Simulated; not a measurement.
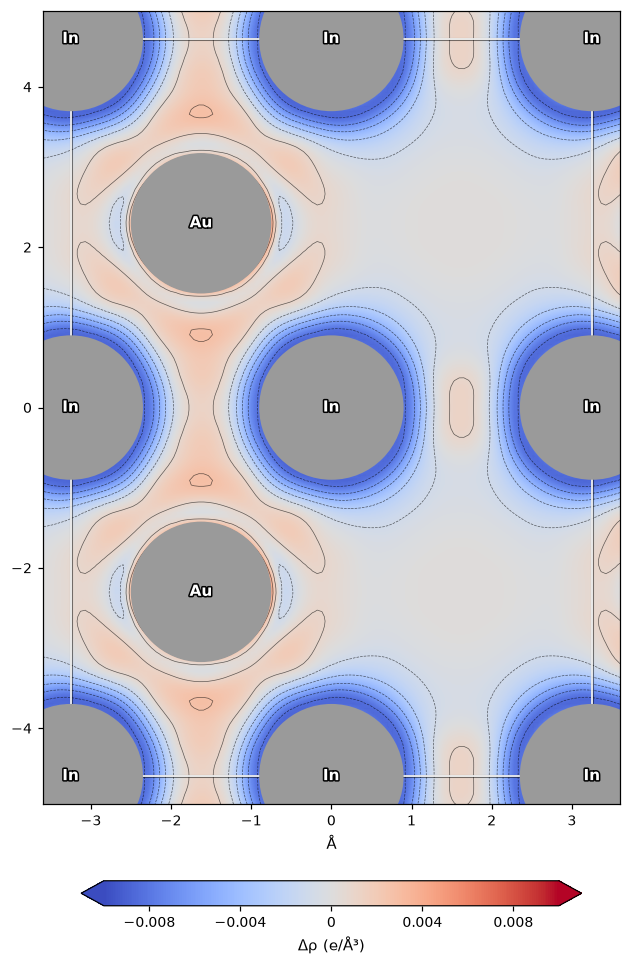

In₂Au: difference of two self-consistent densities at the same geometry, ρ(r2SCAN) − ρ(PBE), on the (011) plane of the conventional cell. Grey discs cover the cores, where the PAW densities can't be compared. Cores are masked to 0.9 Å (In) and 0.9 Å (Au).

Space group Fm-3m. Spin-orbit coupling, left out here, splits and shifts the levels of such heavy elements, by tenths of an eV up to several eV.

Both runs: unnamed code, scalar-relativistic, plane waves and PAW, same cutoff, k-points and PAW files (made with PBE).

Question: What differs between the two levels of theory?

Answer: Against PBE, and outside the masked cores, the largest gain lies at the edge of the masked core of Au, and the largest loss lies at the edge of the masked core of In.
Bader charges are In +0.53 and Au −1.07 e with PBE and In +0.58 and Au −1.15 e with r2SCAN. Among metals such charges hang on how the charge between the atoms is shared out.
At this volume the pressure is 6 GPa with PBE and 2 GPa with r2SCAN.

Run times: 53 s (r2SCAN) and 42 s (base cell), on 1 thread of Arm Neoverse N1 (shared host).
